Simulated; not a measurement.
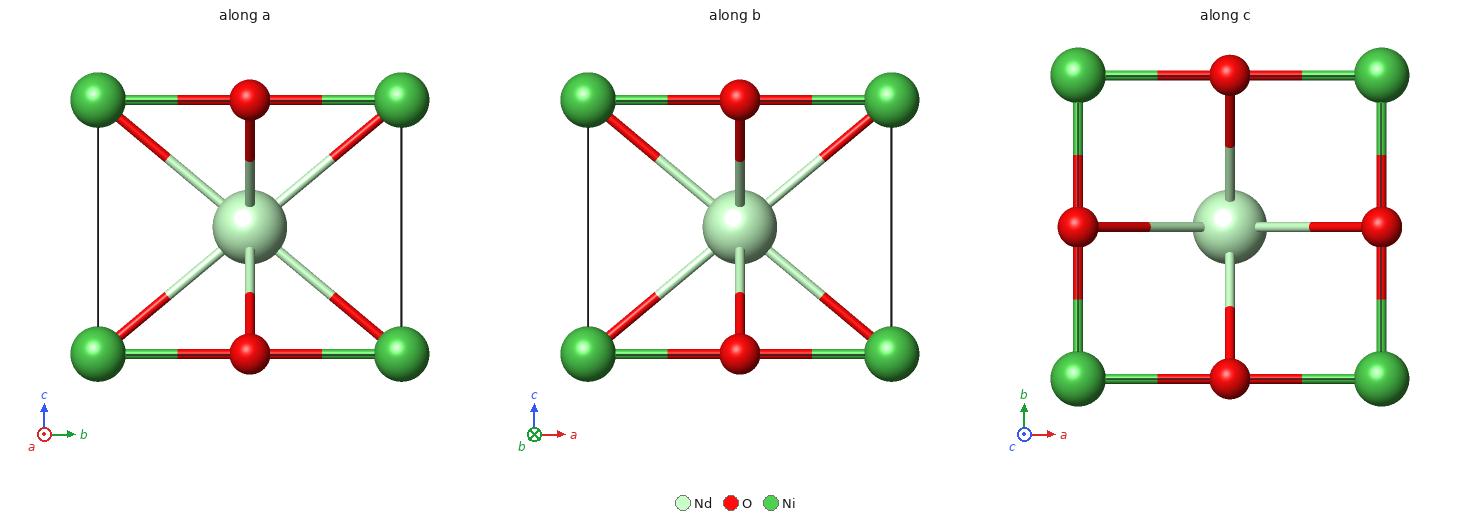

We look at a ball-and-stick model of the crystal along the a axis, along the b axis and along the c axis. Lines trace the edges of the conventional unit cell.

The composition is NdNiO2.

Q: What lies around Nd?

A: Each Nd has eight O in a distorted cubic arrangement.

Q: Is the bonded network molecular, chain-like, layered or three-dimensional?

A: The bonds build a three-dimensional framework.

The structure was taken from a structure as deposited in the Crystallography Open Database. Earlier steps of the study may have refined or changed the cell and positions. The program was used for an electronic-structure calculation on it.

At this level of theory the cell isn't at rest (compressed, at 6 GPa), so its distances can differ from those at equilibrium, the more so the softer the solid.

The run behind this (8 atoms in its input) took 18 s of wall time on 2 threads (processor not recorded). The program was a development build.
